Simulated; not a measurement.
Read the following structure.

```
Mg Cu Sn
1.0
     7.04200    0.00000    0.00000
     0.00000    7.04200    0.00000
     0.00000    0.00000    7.04200
Mg Cu Sn
4 16 4
Direct
  0.25000 0.25000 0.25000
  0.25000 0.75000 0.75000
  0.75000 0.25000 0.75000
  0.75000 0.75000 0.25000
  0.12500 0.37500 0.87500
  0.62500 0.12500 0.12500
  0.37500 0.12500 0.87500
  0.87500 0.37500 0.12500
  0.12500 0.87500 0.37500
  0.62500 0.62500 0.62500
  0.37500 0.62500 0.37500
  0.87500 0.87500 0.62500
  0.62500 0.37500 0.37500
  0.12500 0.12500 0.62500
  0.87500 0.12500 0.37500
  0.37500 0.37500 0.62500
  0.62500 0.87500 0.87500
  0.12500 0.62500 0.12500
  0.87500 0.62500 0.87500
  0.37500 0.87500 0.12500
  0.00000 0.00000 0.00000
  0.00000 0.50000 0.50000
  0.50000 0.00000 0.50000
  0.50000 0.50000 0.00000
```

Q: Summarise the structure in words.

A: Formula: MgCu$_{4}$Sn. Space group F-43m (No. 216), lattice face-centred cubic. Content of the cell: 4 Mg, 16 Cu, 4 Sn (Z = 4). Mg bonds to twelve Cu and four Sn (2.92 Å to Cu, 3.05 Å to Sn). Each Cu is bonded to six Cu, three Mg and three Sn (2.49 Å to Cu, 2.92 Å to Mg, 2.92 Å to Sn). About every Sn there are twelve Cu and four Mg (2.92 Å to Cu, 3.05 Å to Mg). The bonds build a three-dimensional framework.

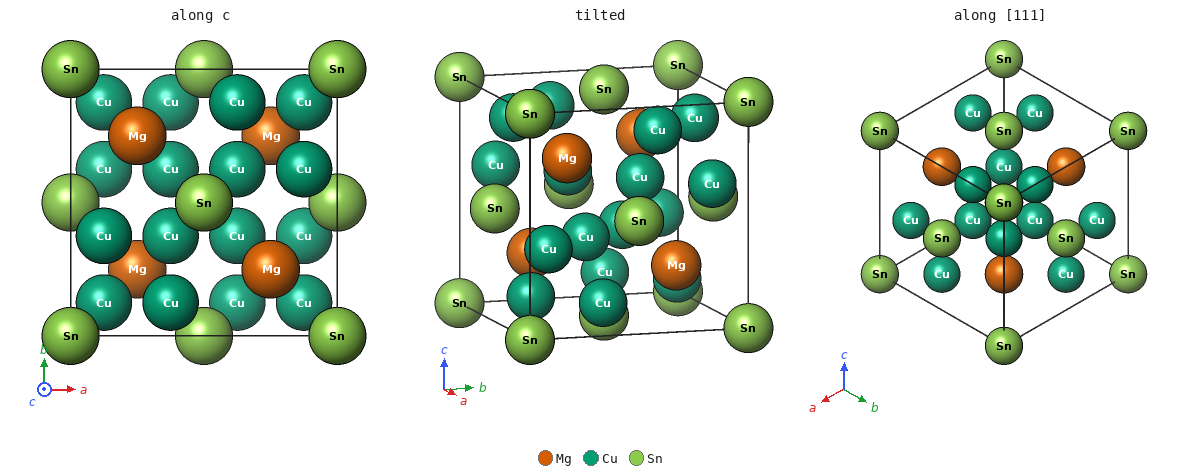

The crystal in a spheres-only representation, seen along the c axis, slightly off an axis and along [111]. The edges of the conventional unit cell are marked.

Origin of the cell: a structure as deposited in the Crystallography Open Database. Earlier steps of the study may have refined or changed the cell and positions. It was run through an electronic-structure code as a DFT input.

The run behind this (6 atoms in its input) needed 31 s (wall time) on 2 threads (processor not recorded). The program was a development build.
